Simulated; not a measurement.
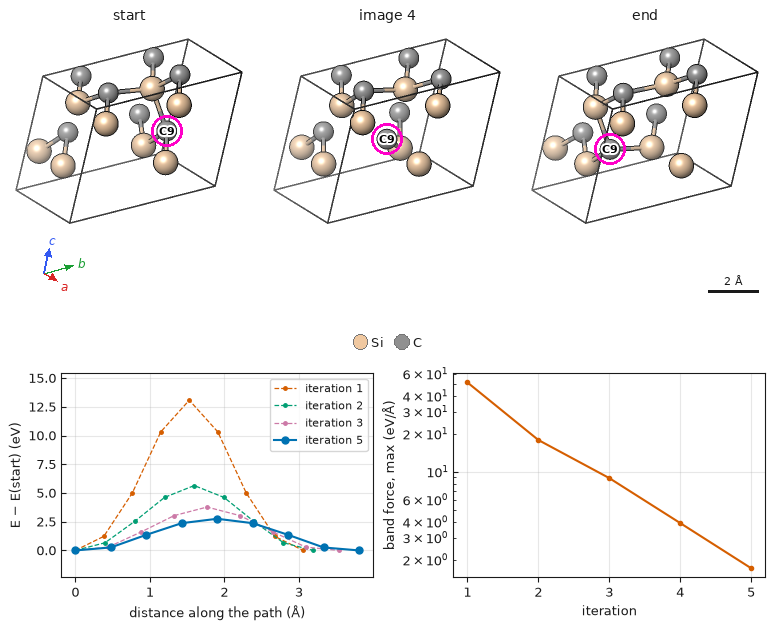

NEB run on a defect cell of composition Si8C7 (cell charge +4) with a C vacancy (15 atoms in the cell). Images are numbered from 0 (start) to 8 (end). The plot follows the band through its iterations. A ball-and-stick model of the reduced simulation cell (origin moved), seen slightly off an axis. The moving atom is ringed, with any periodic copies. Lengths and directions refer to the drawn axes. Bonds to atoms that aren't drawn are left out.

Level of theory: DFT PBE, scalar-relativistic, plane waves, PAW. Set-up: plane-wave cutoff 420 eV; k-point mesh 4 × 4 × 4; Gaussian smearing 0.05 eV; 7 movable images; climbing image from the first iteration; force threshold 0.05 eV/Å; iteration limit 5.

Did the band converge, and can the barrier be trusted?

Answer. The result isn't final. The band hadn't converged when the run stopped after 5 iterations. The largest component of the band force went from 51 to 1.7 eV/Å. The barrier read from it is provisional: over the last two iterations the highest image moved from 3.78 eV to 2.75 eV. The first iteration put the highest image at 13.08 eV. The barrier is about 2.75 eV in both directions, with image 4 at the top; the ends have the same energy.

Limits of the set-up: the periodic images lie only 6.2 Å apart, so the values are limited by the cell's size; the cell is charged, on a uniform background, and energies carry no finite-size correction.

Timing: the PBE path search behind this (15 atoms in its input) lasted 3.7 min of wall time on 4 threads of Arm Neoverse V1, with a peak memory of 1.6 GiB. The command was `dft run input.yaml --threads 4 --pin off --max-ram 9216MiB --backend cpu --events-out ev --progress --plain --runs-dir out`. The host was shared, and the program was a development build.
